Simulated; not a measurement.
WSe₂

Input file:

```
crystal:
  lattice:
    - [3.3038068302, 0.0, 0.0]
    - [-1.6519034151, 2.8611806441, 0.0]
    - [0.0, 0.0, 13.3559078674]
  atoms:
    - { symbol: W, position: [0.6666666667, 0.3333333333, 0.75] }
    - { symbol: W, position: [0.3333333333, 0.6666666667, 0.25] }
    - { symbol: Se, position: [0.3333333333, 0.6666666667, 0.8766071934] }
    - { symbol: Se, position: [0.6666666667, 0.3333333333, 0.3766071934] }
    - { symbol: Se, position: [0.3333333333, 0.6666666667, 0.6233928066] }
    - { symbol: Se, position: [0.6666666667, 0.3333333333, 0.1233928066] }
basis:
  ecutwfc: 420
kpoints:
  mp_grid: { grid: [12, 12, 2] }
hamiltonian:
  xc: pbesol
scf:
  occupations: { method: gaussian, width: 0.02 }
output:
  forces: true
  stress: true
  eigenvalues: true
  write_density: true
  write_potential: true
  elf: true
  volumetric_format: npy
relax:
  adjacent_minimum: "off"
  f_tol: 0.008
  max_steps: 40
```

Launched as:

```sh
dft run input.yaml --threads 1 --pin off --max-ram 2560MiB --backend cpu --events-out ev --progress --plain --runs-dir out
```

Below, planes, directions and counts refer to the conventional cell (a = 3.30 Å, b = 3.30 Å, c = 13.36 Å, α = 90.00°, β = 90.00°, γ = 120.00°).

The fields are those of the relaxed geometry.

Space group P6₃/mmc; a structure from a database of computed crystals, not necessarily the ambient phase; changed on purpose from its base cell (equal strain along all axes, cell held, atoms relaxed: +1.0 %).

All numbers below come from an electronic-structure code, DFT PBEsol, scalar-relativistic, plane waves, PAW.

Core electrons are frozen (PAW), and the valence fields are smoothed inside the atomic spheres.

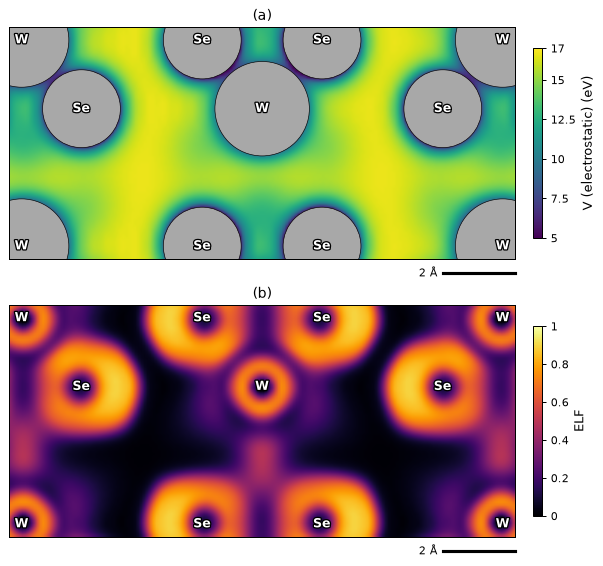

Figure 1. (a) electrostatic potential (local pseudopotential plus Hartree) felt by an electron; (b) electron localisation function on the (110) plane of the conventional cell. Grey discs cover the atomic cores in the potential map.

**Interpret the plot.**

- The section cuts through W and Se sites.
- W–Se (2.53 Å): the ELF is about 0.55 at the midpoint.
- The features right at W lie inside the PAW spheres, where the map follows smoothed inner orbitals and isn't to be read closely.
- Outside the cores the potential energy rises away from the atoms and is highest about 2.5 Å from the nearest atoms; its zero is arbitrary.

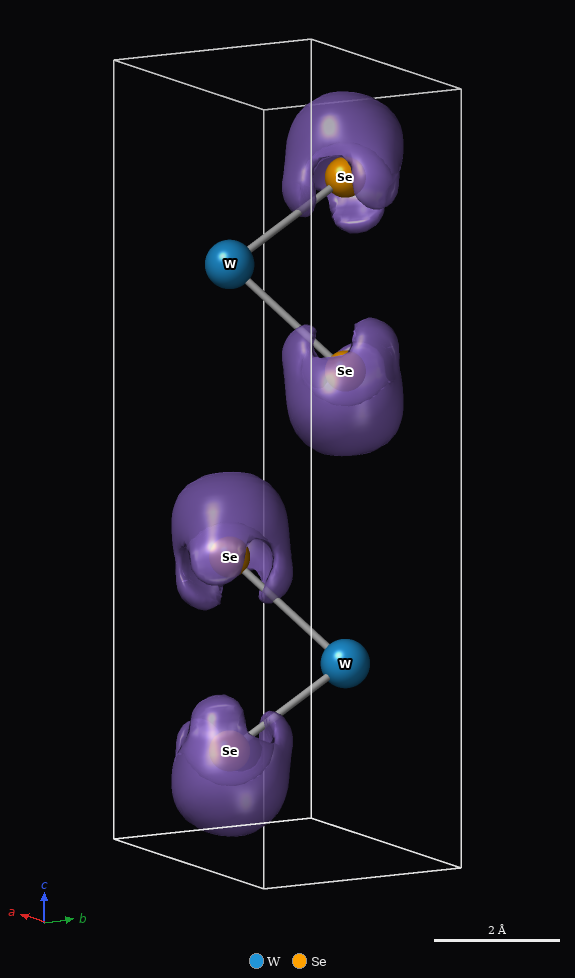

Figure 2. Isosurface of the electron localisation function at 0.75 (purple), seen at an oblique angle. Only the valence region is drawn (cores and ρ < 0.01 e/Å³ removed). Sticks mark near contacts.

**Identify the bonds, lone pairs and shells in this picture.**

The ELF exceeds this value in four regions wrapped around Se (the valence shell of each), counted in one cell of 6 atoms. Regions shared between cells count once.

**Does the calculation make it a metal, or give it a gap?**

It is gapped, with a Kohn–Sham gap of 1.1 eV at the computed k-points, an upper bound to the gap of this method.

Timing: the PBEsol relaxation behind this (6 atoms in its input) took 60 s of wall time on one thread of Arm Neoverse V1, with a peak memory of 0.51 GiB. The host was shared, so the time is rough. The program was a development build.
